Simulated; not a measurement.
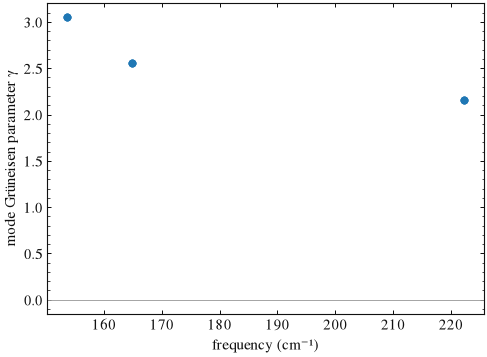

Plotted: mode Grüneisen parameters against frequency for Ni₃Sn, space group Fm-3m (No. 225).

The given structure:
```
CELL_PARAMETERS angstrom
0.00000 2.97285 2.97285
2.97285 0.00000 2.97285
2.97285 2.97285 0.00000
ATOMIC_POSITIONS crystal
Ni 0.50000 0.50000 0.50000
Ni 0.25000 0.25000 0.25000
Ni 0.75000 0.75000 0.75000
Sn 0.00000 0.00000 0.00000
```

How it was computed, with an electronic-structure code: mode Grüneisen parameters, minus d ln(frequency) over d ln(volume), from cells at 0.98 and 1.02 times the rest volume with shape and atoms relaxed, modes matched by rank; plane waves with PAW datasets, Γ-centred k mesh. Level: PBE, no spin polarisation.

wave cutoff 420 eV; k mesh 12×12×12; occupations Fermi–Dirac; smearing width 0.15 eV; phonon method linear response; q mesh 1×1×1.

### What range do the mode Grüneisen parameters cover, and does any mode soften under pressure?

They run from 2.16 to 3.05; none is negative, so every mode shown stiffens under compression.

Caveats: metal sensitive to the k mesh; no spin polarisation, a magnetic state may lie lower.

The computed values:

```
     at  frequency (cm⁻¹)     γ
(0 0 0)             153.6  3.05
(0 0 0)             153.6  3.05
(0 0 0)             153.6  3.05
(0 0 0)             164.8  2.56
(0 0 0)             164.8  2.56
(0 0 0)             164.8  2.56
(0 0 0)             222.2  2.16
(0 0 0)             222.2  2.16
(0 0 0)             222.2  2.16
```

Wall time of the runs: PBE single point (2 runs, 4 atoms), 3.7 to 4.8 s each; PBE cell relaxation (4 atoms), 20 s; PBE phonon run (3 runs), 94 s to 1.8 min each. They ran on 2 threads of Intel Xeon at 2.7 GHz. Launch command: `dft run input.yaml --threads 2 --pin off --max-ram 7168MiB --backend cpu --events-out ev --progress --plain --runs-dir out`. The times give a sense of scale, and aren't a controlled comparison. The hosts were shared, and the program was a development build.
